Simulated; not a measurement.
# Band-structure calculation, with input and output: CdTe

System: CdTe (Cmcm, 4 atoms in the cell).
Method: DFT, PBEsol, all-electron LAPW, scalar-relativistic, no spin polarisation.

The structure derives from a Materials Project entry.

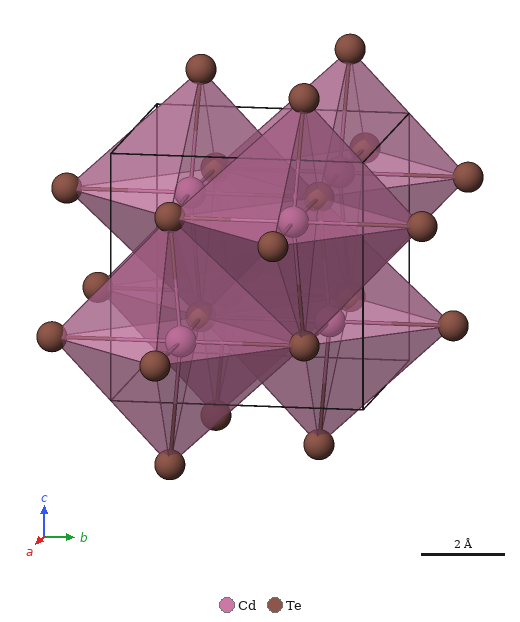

Figure 1. The structure (polyhedral view of the cell 2 times as large as that of the calculation, set on its symmetry axes, seen slightly off an axis; polyhedra are completed across the faces of the cell).

Summary:

| quantity | value |
| --- | --- |
| outcome | converged |
| space group (tolerance 0.01 Å) | Cmcm (63) |
| electrons in bands | 88 |
| free energy | −673942.9894 eV |
| Fermi energy | 11.245 eV |
| pressure | −3.21 GPa |
| electronic character | metal |
| largest force (length of the vector) | 0.059 eV/Å |
| hardware | 1 thread of Intel Xeon (Granite Rapids), 64 GiB of memory available, shared host |
| wall time | 62 s |
| peak memory | 0.94 GiB |

Input file:
```yaml
crystal:
  lattice:
    - [3.065291, -3.094609, 0.0]
    - [3.065291, 3.094609, 0.0]
    - [0.0, 0.0, 6.090652]
  atoms:
    - { symbol: Cd, position: [0.27703, 0.72297, 0.75] }
    - { symbol: Cd, position: [0.72297, 0.27703, 0.25] }
    - { symbol: Te, position: [0.766137, 0.233863, 0.75] }
    - { symbol: Te, position: [0.233863, 0.766137, 0.25] }
kpoints:
  mp_grid: { grid: [9, 9, 6] }
  band_path:
    path:
      - [0.0, 0.0, 0.0]
      - [-0.5, 0.5, 0.0]
      - [-0.4952854913, 0.5047145087, 0.0]
      - [0.4952854913, 0.4952854913, 0.0]
      - [0.0, 0.0, 0.0]
      - [0.0, 0.0, 0.5]
      - [0.4952854913, 0.4952854913, 0.5]
      - [-0.4952854913, 0.5047145087, 0.5]
      - [-0.5, 0.5, 0.5]
    npoints: 14
scf:
  occupations: { method: fermi_dirac, width: 0.05 }
hamiltonian:
  xc: pbesol
  pseudopotentials: { kind: all_electron, lapw: { basis_error: 0.001 } }
output:
  forces: true
  stress: true
  eigenvalues: true
  populations: true
  dos: { projected: true, de: 0.2, e_range: [-14, 8] }
```

Run as:
```bash
dft run input.yaml --threads 1 --pin off --max-ram 6144MiB --backend cpu --events-out ev --progress --plain --runs-dir out
```

What the program printed:
```
Cd: projections on atomic orbitals take those of the free atom 1s2 2s2 2p6 3s2 3p6 3d10 4s2 4p6 4d10 5s2, of charge +0.00 (hamiltonian.pseudopotentials.projection_atoms)
Te: projections on atomic orbitals take those of the free atom 1s2 2s2 2p6 3s2 3p6 3d10 4s2 4p6 4d10 5s2 5p4, of charge +0.00 (hamiltonian.pseudopotentials.projection_atoms)
LAPW: plane waves up to 7.403 Å⁻¹, error target 1.0e-3 eV per atom; small_component_spin mean_spin; Cd in spheres of 1.533 Å, 20 of its electrons in bands, Dirac shells []; Te in spheres of 1.494 Å, 24 of its electrons in bands, Dirac shells [] (how accurate: hamiltonian.pseudopotentials.lapw.basis_error, Limitations)
Engine: dft, x86_64-unknown-linux-gnu
Pseudopotentials: kind: all_electron
Pseudopotential: Cd, LAPW, valence charge 20, lapw/all_electron/scalar/gaussian/Cd, Koelling and Harmon's equation, gaussian nucleus
Pseudopotential: Te, LAPW, valence charge 24, lapw/all_electron/scalar/gaussian/Te, Koelling and Harmon's equation, gaussian nucleus
Functional definition: PBEsol
  exchange = pbesol_x
  correlation = pbesol_c
Crystal: 4 atoms, lattice volume = 115.550 Å³
Basis set: ecut = 208.7860672771818 eV, 787 PW (Γ), exchange–correlation at level 2
Bands: 53, of which v1, the nominal top of the filled ones, is band 44 counted from 1 (43 counted from 0)
Symmetry: 8 space group operations
Space group: Cmcm (ITA 63), of the structure as read, at distance tolerance 4.9e-5 Å
k-points: 100 of 486
Non-local potential: Cd, projectors of the file, none
Non-local potential: Te, projectors of the file, none
Initial density: superposition of atomic densities (chi_scale 0.1, normalization cell, long waves kept (reshape's long-wave potential 0.00 eV rms))
Initial wavefunctions: plane waves of lowest kinetic energy (no species holds an atomic orbital)
Functional: x = pbesol(κ = 0.804, μ = 0.12345679012345678), c = pbesol(β = 0.046)
iter 1 solved again at ethr=1.24e-3 eV; its pass at ethr=1.00e-1 eV (dr2=1.09e0 eV) is discarded
SCF iter   1: F=—  HF=-673943.506759 eV  |F-HF|=—  |Δ(HF+E_count)|=         —  Δρ=2.02e-2  dr2=1.09e0  ethr=1.24e-3  ⟨swp⟩=2.0  Hψ=33527  notcnv=0
preconditioner: auto → LDOS  [metal: Δε(μ)=0.099 eV  Ē_g=11.097 eV  σ=0.050 eV  W_gap=0.40  n_scr=36 (ndim 8)  ℏωp=20.7 eV  f_vac=0.044  D(μ)=1.26/eV (n_scr^D=2)  β→1.0]
iter 2 solved again at ethr=7.79e-5 eV; its pass at ethr=1.24e-3 eV (dr2=6.85e-2 eV) is discarded
SCF iter   2: F=—  HF=-673943.093464 eV  |F-HF|=—  |Δ(HF+E_count)|=   4.13e-1  Δρ=5.01e-3  dr2=6.87e-2  ethr=7.79e-5  ⟨swp⟩=2.0  Hψ=27394  notcnv=0
SCF iter   3: F=—  HF=-673943.004131 eV  |F-HF|=—  |Δ(HF+E_count)|=   8.93e-2  Δρ=5.99e-4  dr2=3.11e-4  ethr=7.79e-5  ⟨swp⟩=2.9  Hψ=16611  notcnv=0
SCF iter   4: F=—  HF=-673942.989332 eV  |F-HF|=—  |Δ(HF+E_count)|=   1.48e-2  Δρ=3.62e-4  dr2=8.57e-5  ethr=3.54e-7  ⟨swp⟩=3.0  Hψ=17093  notcnv=0
SCF iter   5: F=—  HF=-673942.989406 eV  |F-HF|=—  |Δ(HF+E_count)|=   7.38e-5  Δρ=8.24e-5  dr2=6.04e-6  ethr=9.74e-8  ⟨swp⟩=2.2  Hψ=15451  notcnv=0
SCF iter   6: F=—  HF=-673942.989395 eV  |F-HF|=—  |Δ(HF+E_count)|=   1.11e-5  Δρ=2.92e-5  dr2=5.22e-7  ethr=6.86e-9  ⟨swp⟩=2.7  Hψ=15557  notcnv=0
SCF iter   7: F=-673942.989396 eV  HF=-673942.989396 eV  |F-HF|=2.15e-8  |Δ(HF+E_count)|=   8.17e-7  Δρ=5.17e-6  dr2=2.32e-8  ethr=5.94e-10  ⟨swp⟩=3.0  Hψ=16061  notcnv=0
SCF 1 converged in 7 iterations: F = -673942.989396 eV  dr2 = 2.32e-8
NSCF: frozen V_eff on 113 k-points
SCF converged after 7 iterations
Free energy (F): -673942.989396 eV
Harris-Foulkes:  -673942.989396 eV  (|F-HF|=2.15e-8)
Internal energy: -673942.971923 eV  (E = F + TS)
E sigma→0 (E₀):  -673942.980659 eV
Entropy (-TS):   -0.017473 eV (-4.368 meV/atom)
Fermi energy:    11.245411 eV
--- Per-component energies (eV) ---
  E_band       = -3069.386466
  E_kinetic    = 709087.181224
  E_xc         = -17698.918010
  E_electrostatic = -1365331.235137  (all electrons and nuclei)
  E_smearing   = -0.017473  (= −TS)
  E_closure    = 0.000000  (closes the sum)
  E_atoms      = -673932.607226  (free atoms, spherical and without spin; not in F)
  Σ components = -673942.989396   (vs F -673942.989396, Δ=0.00e0)
  Basis errors (estimates in eV, not in F): energy 3.5e-4 per atom: plane waves 3.3e-4 (1.8e-4 summed), levels above the bands 2.1e-65, relativity 1.2e-8, radial functions 1.9e-5, core shells 2.7e-8; eigenvalues (radial functions only) 2.3e-6; not estimated: angular momenta, meshes, grids; target (lapw.basis_error) 1.0e-3; muffin-tin radii Cd 1.533 Å, Te 1.494 Å
--- Forces (eV/Å), atoms counted from 1 ---
  atom   1  Cd     0.00000000     0.03320833     0.00000000
  atom   2  Cd     0.00000000    -0.03320833    -0.00000000
  atom   3  Te     0.00000000     0.05914294     0.00000000
  atom   4  Te     0.00000000    -0.05914294    -0.00000000
  max |Σ_I F_I| component: 0.00e0 eV/Å
--- Stress (GPa, compression-positive) ---
       -3.319529      -0.000000      -0.000000
       -0.000000      -3.336899      -0.000000
       -0.000000      -0.000000      -2.973114
  P = ⅓ Tr σ = -3.2098 GPa (-32.098 kbar)
--- Band table (eV; the first three rows and the last of 100) ---
  k-point 0: bands = ["-147.3056", "-147.3056", "-97.4090", "-97.4090", "-97.4082", "-97.4082", "-97.4057", "-97.4057", "-90.8738", "-90.8738", "-51.9682", "-51.9681", "-51.9676", "-51.9675", "-51.9670", "-51.9667", "-24.8506", "-24.8504", "-24.8463", "-24.8459", "-24.8455", "-24.8436", "-24.8435", "-24.8429", "-24.8425", "-24.8406", "-0.2551", "0.5790", "3.0469", "3.0611", "3.0765", "3.0997", "3.1066", "3.1083", "3.1148", "3.2210", "3.2239", "3.8396", "7.2609", "9.2107", "9.2453", "9.9339", "10.7931", "10.8359", "10.8971", "11.4496", "15.4676", "18.1927", "18.3451", "18.3768", "18.7914", "18.9312", "19.0609"]
  k-point 1: bands = ["-147.3056", "-147.3056", "-97.4090", "-97.4090", "-97.4082", "-97.4082", "-97.4057", "-97.4057", "-90.8738", "-90.8738", "-51.9682", "-51.9681", "-51.9676", "-51.9675", "-51.9670", "-51.9667", "-24.8505", "-24.8504", "-24.8463", "-24.8459", "-24.8453", "-24.8437", "-24.8434", "-24.8430", "-24.8424", "-24.8407", "-0.1825", "0.5554", "3.0415", "3.0494", "3.0738", "3.0985", "3.1030", "3.1136", "3.1196", "3.2120", "3.2160", "3.6340", "7.4666", "9.3058", "9.3413", "9.9277", "10.2844", "10.6730", "10.7820", "12.5840", "15.5564", "17.6400", "17.7260", "17.9904", "18.1696", "19.3531", "19.5292"]
  k-point 2: bands = ["-147.3056", "-147.3056", "-97.4090", "-97.4090", "-97.4082", "-97.4082", "-97.4057", "-97.4057", "-90.8738", "-90.8738", "-51.9682", "-51.9682", "-51.9676", "-51.9675", "-51.9669", "-51.9668", "-24.8504", "-24.8503", "-24.8462", "-24.8460", "-24.8450", "-24.8441", "-24.8433", "-24.8430", "-24.8420", "-24.8411", "0.0130", "0.4588", "3.0045", "3.0578", "3.0789", "3.0892", "3.0940", "3.1328", "3.1355", "3.1888", "3.1928", "3.2698", "7.8828", "9.0380", "9.5719", "9.6154", "10.3575", "10.4156", "11.3663", "13.7386", "15.8248", "16.0521", "16.9180", "17.8700", "18.2342", "18.9215", "19.0526"]
  k-point 99: bands = ["-147.3056", "-147.3056", "-97.4090", "-97.4090", "-97.4082", "-97.4082", "-97.4057", "-97.4057", "-90.8738", "-90.8738", "-51.9683", "-51.9683", "-51.9677", "-51.9677", "-51.9669", "-51.9669", "-24.8501", "-24.8501", "-24.8462", "-24.8462", "-24.8448", "-24.8448", "-24.8418", "-24.8418", "-24.8413", "-24.8413", "0.7008", "0.7008", "2.9912", "2.9912", "3.1147", "3.1147", "3.1169", "3.1169", "3.2194", "3.2194", "3.6311", "3.6311", "7.5061", "7.5061", "8.1934", "8.1934", "8.6791", "8.6791", "13.6064", "13.6064", "15.8936", "15.8936", "17.9165", "17.9165", "18.0746", "18.0746", "20.9622"]
--- Löwdin populations: 4 sites ---
  site symbol       q [e]
     0     Cd     46.9308
     1     Cd     46.9308
     2     Te     52.8638
     3     Te     52.8638
  spilling = 0.002054 (of n_electrons = 200.000000)
```

File dos.tsv:
```
# E-E_F[eV]	g_bin_mean(E)[states/eV]	N(E)
# format = dft-dos/2
# fermi_ev = 11.245411
# fermi_mp_grid = 9 9 6
# fermi_mp_shift = 0 0 0
# tetrahedron_fermi_ev = 11.176983
# g_bin_mean(E): the states in a bin one row spacing wide, centred on E, divided by that spacing. States that the method places at a single energy (under output.dos.method: tetrahedron, those of a tetrahedron whose four corners have one energy) are counted whole in the row whose bin holds that energy (on the edge of two bins, in the lower row). The sum of g_bin_mean over a run of rows, times the row spacing, is the number of states from half a spacing under the first of them to half a spacing over the last (a plain sum, not the trapezoid rule).
-14.000000	0.000000e0	5.200000e1
-13.800000	0.000000e0	5.200000e1
-13.600000	0.000000e0	5.200000e1
-13.400000	0.000000e0	5.200000e1
-13.200000	0.000000e0	5.200000e1
-13.000000	0.000000e0	5.200000e1
-12.800000	0.000000e0	5.200000e1
-12.600000	0.000000e0	5.200000e1
-12.400000	0.000000e0	5.200000e1
-12.200000	0.000000e0	5.200000e1
-12.000000	0.000000e0	5.200000e1
-11.800000	0.000000e0	5.200000e1
-11.600000	1.173902e-8	5.200000e1
-11.400000	3.808315e-1	5.201866e1
-11.200000	1.017841e0	5.216349e1
-11.000000	1.765750e0	5.243072e1
-10.800000	4.004891e0	5.291548e1
-10.600000	1.228489e1	5.422953e1
-10.400000	5.457943e-1	5.600000e1
-10.200000	0.000000e0	5.600000e1
-10.000000	0.000000e0	5.600000e1
-9.800000	0.000000e0	5.600000e1
-9.600000	0.000000e0	5.600000e1
-9.400000	0.000000e0	5.600000e1
-9.200000	0.000000e0	5.600000e1
-9.000000	0.000000e0	5.600000e1
-8.800000	0.000000e0	5.600000e1
-8.600000	0.000000e0	5.600000e1
-8.400000	7.596784e-1	5.600000e1
-8.200000	5.791402e1	6.066572e1
-8.000000	3.344726e1	7.367995e1
-7.800000	4.621055e0	7.491711e1
-7.600000	3.081070e0	7.574777e1
-7.400000	1.769175e-1	7.600000e1
-7.200000	0.000000e0	7.600000e1
-7.000000	0.000000e0	7.600000e1
-6.800000	0.000000e0	7.600000e1
-6.600000	0.000000e0	7.600000e1
-6.400000	0.000000e0	7.600000e1
-6.200000	0.000000e0	7.600000e1
-6.000000	0.000000e0	7.600000e1
-5.800000	0.000000e0	7.600000e1
-5.600000	0.000000e0	7.600000e1
-5.400000	0.000000e0	7.600000e1
-5.200000	0.000000e0	7.600000e1
-5.000000	2.380859e-1	7.600033e1
-4.800000	1.004407e0	7.613034e1
-4.600000	1.617864e0	7.639646e1
-4.400000	2.339599e0	7.678100e1
-4.200000	3.284257e0	7.735305e1
-4.000000	3.532851e0	7.802623e1
-3.800000	3.259981e0	7.877272e1
-3.600000	1.655388e0	7.924873e1
-3.400000	1.161640e0	7.950566e1
-3.200000	1.103944e0	7.973202e1
-3.000000	1.366955e0	7.996015e1
-2.800000	1.661018e0	8.027393e1
-2.600000	2.052016e0	8.062989e1
-2.400000	2.337538e0	8.109774e1
-2.200000	2.286163e0	8.155141e1
-2.000000	2.623324e0	8.202284e1
-1.800000	3.363461e0	8.263953e1
-1.600000	3.305237e0	8.330930e1
-1.400000	3.097922e0	8.396117e1
-1.200000	2.628114e0	8.452559e1
-1.000000	2.967448e0	8.506510e1
-0.800000	3.374581e0	8.572198e1
-0.600000	3.159679e0	8.636999e1
-0.400000	3.043971e0	8.698266e1
-0.200000	3.118953e0	8.761421e1
0.000000	1.257062e0	8.811973e1
0.200000	3.902714e-1	8.820571e1
0.400000	4.499016e-1	8.829013e1
0.600000	5.218819e-1	8.838628e1
0.800000	6.198481e-1	8.850006e1
1.000000	7.287869e-1	8.863483e1
1.200000	8.907449e-1	8.879369e1
1.400000	1.118328e0	8.899487e1
1.600000	1.338885e0	8.924140e1
1.800000	1.538488e0	8.952867e1
2.000000	1.752875e0	8.985664e1
2.200000	2.225691e0	9.024287e1
2.400000	2.166342e0	9.070493e1
2.600000	2.059136e0	9.112076e1
2.800000	2.175444e0	9.155471e1
3.000000	1.108458e0	9.191185e1
3.200000	7.345528e-2	9.199993e1
3.400000	8.611443e-2	9.200017e1
3.600000	9.680237e-1	9.209337e1
3.800000	1.349982e0	9.234495e1
4.000000	1.681781e0	9.263033e1
4.200000	2.533870e0	9.305350e1
4.400000	3.267483e0	9.363344e1
4.600000	3.978280e0	9.437359e1
4.800000	3.577462e0	9.513125e1
5.000000	3.224715e0	9.582017e1
5.200000	2.812179e0	9.642487e1
5.400000	2.915725e0	9.697170e1
5.600000	3.531935e0	9.763402e1
5.800000	3.251328e0	9.829985e1
6.000000	3.600069e0	9.898803e1
6.200000	3.484413e0	9.972041e1
6.400000	3.107345e0	1.003675e2
6.600000	2.799689e0	1.009634e2
6.800000	2.667828e0	1.014927e2
7.000000	3.040701e0	1.020704e2
7.200000	3.163347e0	1.027130e2
7.400000	1.874780e0	1.032034e2
7.600000	2.074653e0	1.035758e2
7.800000	2.556140e0	1.040451e2
8.000000	2.562985e0	1.045919e2
```

File populations.tsv:
```
# site	symbol	l	j	q
# orbitals = lowdin
# n_electrons = 200.000000
# spilling = 0.002054
# projection_atom_Cd: 1s2 2s2 2p6 3s2 3p6 3d10 4s2 4p6 4d10 5s2
# projection_atom_Te: 1s2 2s2 2p6 3s2 3p6 3d10 4s2 4p6 4d10 5s2 5p4
0	Cd	0_1S	-	1.999999
0	Cd	0_2S	-	1.999984
0	Cd	0_3S	-	1.999739
0	Cd	0_4S	-	1.995849
0	Cd	0_5S	-	0.954542
0	Cd	1_2P	-	6.000000
0	Cd	1_3P	-	5.999994
0	Cd	1_4P	-	5.999577
0	Cd	2_3D	-	9.999997
0	Cd	2_4D	-	9.981122
1	Cd	0_1S	-	1.999999
1	Cd	0_2S	-	1.999984
1	Cd	0_3S	-	1.999739
1	Cd	0_4S	-	1.995849
1	Cd	0_5S	-	0.954542
1	Cd	1_2P	-	6.000000
1	Cd	1_3P	-	5.999994
1	Cd	1_4P	-	5.999577
1	Cd	2_3D	-	9.999997
1	Cd	2_4D	-	9.981122
2	Te	0_1S	-	2.000000
2	Te	0_2S	-	1.999995
2	Te	0_3S	-	1.999933
2	Te	0_4S	-	1.999140
2	Te	0_5S	-	1.943782
2	Te	1_2P	-	6.000000
2	Te	1_3P	-	5.999993
2	Te	1_4P	-	5.999564
2	Te	1_5P	-	4.921819
2	Te	2_3D	-	9.999998
2	Te	2_4D	-	9.999580
3	Te	0_1S	-	2.000000
3	Te	0_2S	-	1.999995
3	Te	0_3S	-	1.999933
3	Te	0_4S	-	1.999140
3	Te	0_5S	-	1.943782
3	Te	1_2P	-	6.000000
3	Te	1_3P	-	5.999993
3	Te	1_4P	-	5.999564
3	Te	1_5P	-	4.921819
3	Te	2_3D	-	9.999998
3	Te	2_4D	-	9.999580
```

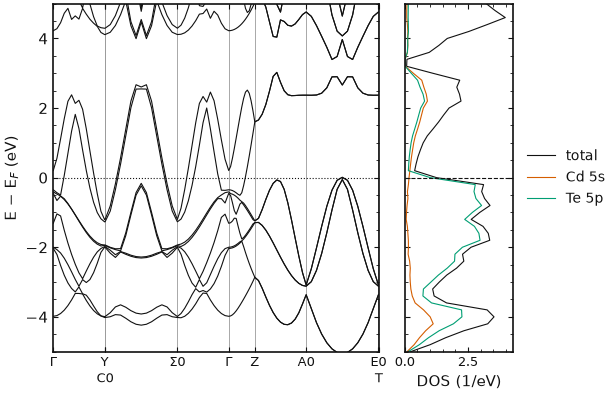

Figure 2. Band structure along Γ–Y–C0–Σ0–Γ–Z–A0–E0–T and density of states (projected on atomic shells), with energies from the Fermi level. Bands cross the Fermi level: a metal at this level of theory.
